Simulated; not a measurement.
Structure data:

```xyz
4
Lattice="3.1443 0.0000 0.0000 -1.5722 2.7230 0.0000 0.0000 0.0000 5.4252" Properties=species:S:1:pos:R:3 pbc="T T T"
Hf    1.5722    0.9077    4.0689
Hf    0.0000    1.8154    1.3563
N     0.0000    0.0000    0.0000
N     0.0000    0.0000    2.7126
```

Work out the structure from the coordinates.

The solid is HfN. Its lattice is primitive hexagonal, its space group P6_3/mmc (No. 194). The prototype is anti-NiAs type. With Z = 2, the cell contains 2 Hf, 2 N.

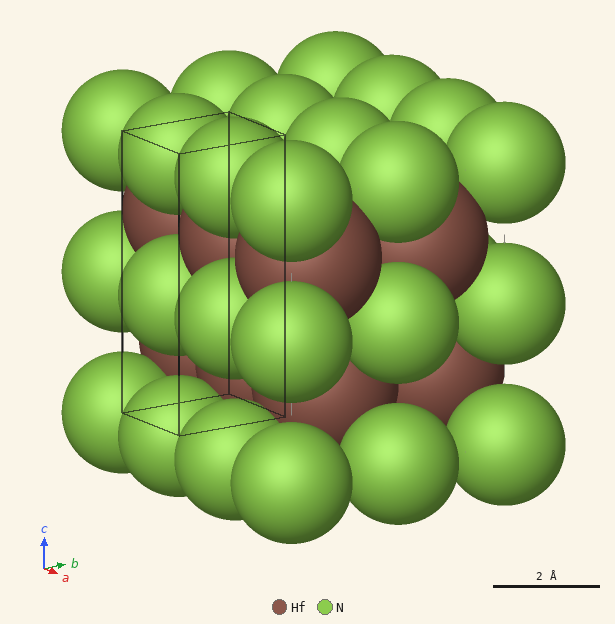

The figure gives a space-filling picture of the atoms, viewed slightly off an axis. A 3×2×1 array of cells is drawn; the conventional unit cell has the solid edges. Colours: hafnium brown, nitrogen green.

Provenance: a structure listed in the Materials Project. Earlier steps of the study may have refined or changed the cell and positions. A calculation with the program used it as input.

A run of the r2SCAN single point behind this (4 atoms in its input) took 73 s of wall time on one thread of Intel Xeon at 2.5 GHz (Skylake/Cascade Lake), with a peak memory of 0.71 GiB. The host was shared, so the time is rough. The program was a development build.
